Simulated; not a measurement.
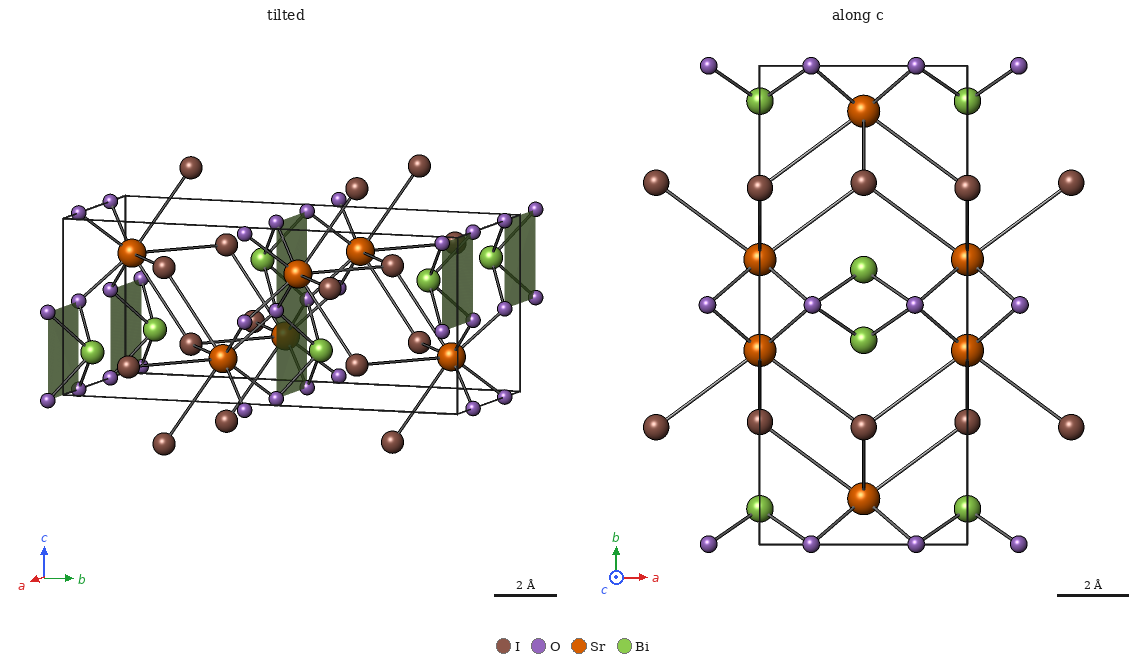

A polyhedral rendering, viewed slightly off an axis and along the c axis. The wireframe shows the conventional unit cell. A few atoms beyond the faces are included. Cell: a = 5.92 Å, b = 13.64 Å, c = 5.78 Å, α = 90.00°, β = 90.00°, γ = 90.00°.

The geometry is that of a structure as deposited in the Crystallography Open Database, scaled to 102.3 % of the listed volume, without relaxation. The program was used for an electronic-structure calculation on it.

### Characterise what is shown.

The material is SrBiIO$_{2}$. The atoms follow space group Cmcm (No. 63); the Bravais lattice is base-centred orthorhombic. Cell content 4 Sr, 4 Bi, 4 I, 8 O; Z = 4. Each I atom has four Sr in a tetrahedral arrangement at about 3.5 to 3.7 Å around it. Around each O lie two Sr and two Bi in a distorted tetrahedral arrangement (about 2.5 Å to Sr, 2.3 Å to Bi). Sr is linked to four I and four O (about 3.5 to 3.7 Å to I, 2.5 Å to O). Bi is linked to four O at about 2.3 Å. With all bonds counted the structure is a three-dimensional framework. Leaving out the bonds to Sr, what remains is BiO2 chains along [001].

The calculation used DFT, PAW plane waves, PBE, with wavefunction cutoff 420 eV, k-points about 0.23 Å⁻¹ apart, Fermi-Dirac smearing of 0.047 eV, no spin polarisation.

### What does the calculation say: metal or gapped?

A semiconductor at this level, with a gap of 2.82 eV on the k-mesh.

### What net charge does each kind of atom have (Bader)?

Sr +1.56 e; Bi +1.66 e; I -0.74 e; O -1.24 e.

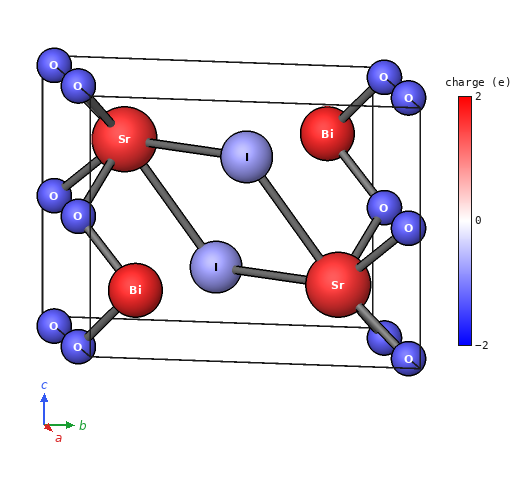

The atoms coloured by those charges. The run's cell of 10 atoms is drawn, so axes and origin can differ from the first picture.

### Is this the optimised geometry for these settings?

No. The largest force is 1.14 eV/Å, on O. The pressure is 0.1 GPa, close to zero. The stress isn't hydrostatic: its largest component is 1.2 GPa in size.

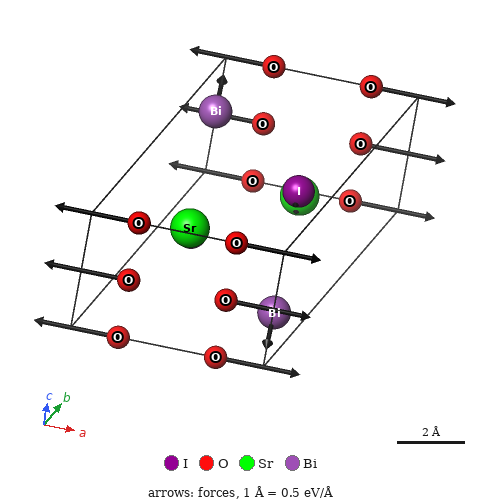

The forces as arrows. The run's cell of 10 atoms is drawn, so axes and origin can differ from the first picture.

The run behind this (10 atoms in its input) took 1.9 min on one thread (processor not recorded). The program was a development build.
